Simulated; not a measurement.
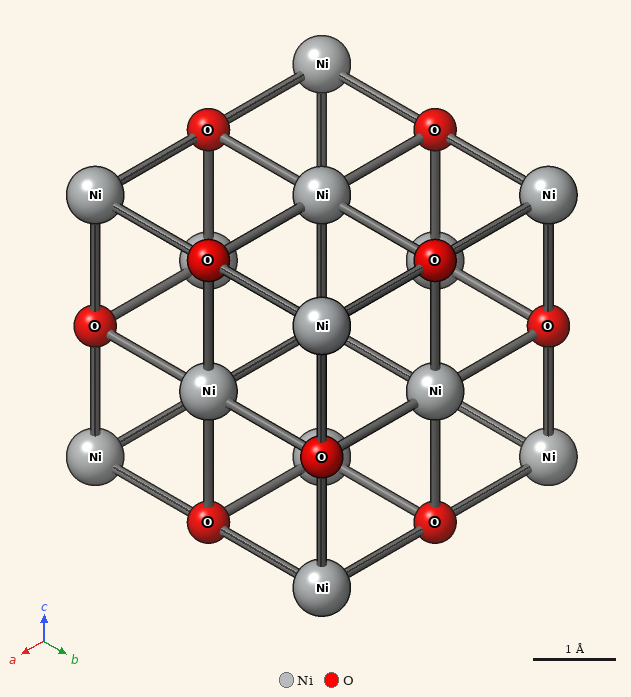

We look at a ball-and-stick model of the crystal along [111]. Atoms at the boundary of the conventional unit cell (the box) are drawn once for each face, edge or corner they touch.

Size of the cell: a = 3.91 Å, b = 3.91 Å, c = 3.91 Å, α = 90.00°, β = 90.00°, γ = 90.00°.

Bonding distances used: Ni–O up to 2.46 Å (cut-off distances).

The composition is NiO.

Q: Which Bravais lattice does it have?

A: Face-centred cubic.

Q: Describe the environment of the O atoms.

A: Six Ni in an octahedral arrangement at about 2.0 Å.

Q: How do the bonded atoms link up through the crystal?

A: The bonds build a three-dimensional framework.

It goes back to a structure as deposited in the Crystallography Open Database. The cell was then strained or its atoms displaced on purpose. An electronic-structure calculation with the program was run on it.

At this level of theory the run's own cell isn't at rest (compressed, at 44 GPa), so its distances can differ from those at equilibrium, the more so the softer the solid.

Cost: the PBEsol single point behind this (2 atoms in its input) took 13 s on 2 threads of Intel Xeon Platinum 8375C (Ice Lake), with a peak memory of 0.57 GiB. The host was shared with other jobs. The program was a development build.
